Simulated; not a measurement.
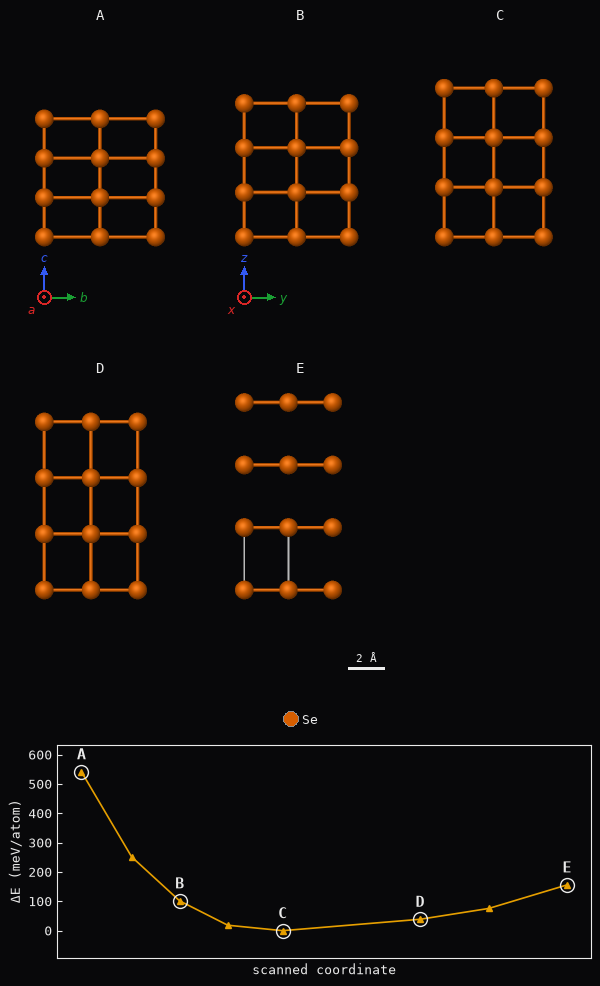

Frames of a one-coordinate scan of a crystal of Se (Pm-3m). x, y and z are the Cartesian axes of the input. A ball-and-stick model of the cell of the calculation, repeated 3 × 2 × 3 with one cell outlined, seen along the a axis.

Computed with DFT LDA, scalar-relativistic, plane waves, PAW. Settings: plane-wave cutoff 420 eV; k-point mesh 18 × 18 × 18; occupations gaussian; smearing width 0.15 eV; no spin polarisation. Energies (free energies at the smearing named) are counted from the cell as listed in its source, which wasn't relaxed.

Question: What is being scanned?

Answer: The ratio of the cell's length along z to its lengths across, counted as 1 for the reference, is changed at fixed volume (a tetragonal or Bain path), with the atoms kept at their fractional coordinates. In the frames the relative ratio is 0.707 (A), 0.85 (B), 1.00 (C), 1.20 (D), 1.414 (E). The lowest computed point lies at the relative ratio 1.00 (0 meV/atom). At the ends of the scan the energy is 542 meV/atom (0.707) and 156 meV/atom (1.414). The unrelaxed reference is under a pressure of −3.5 GPa. The distortion takes the space group from Pm-3m to P4/mmm. At the relative ratio 1.414 the cell of the drawing goes a 2.811 → 2.504 Å, b 2.811 → 2.504 Å, c 2.811 → 3.541 Å.

Timing: 8 of the runs behind this (LDA single point) needed 3 to 8 s of wall time each (median 7.8 s), on one thread (processor not recorded). The program was a development build.
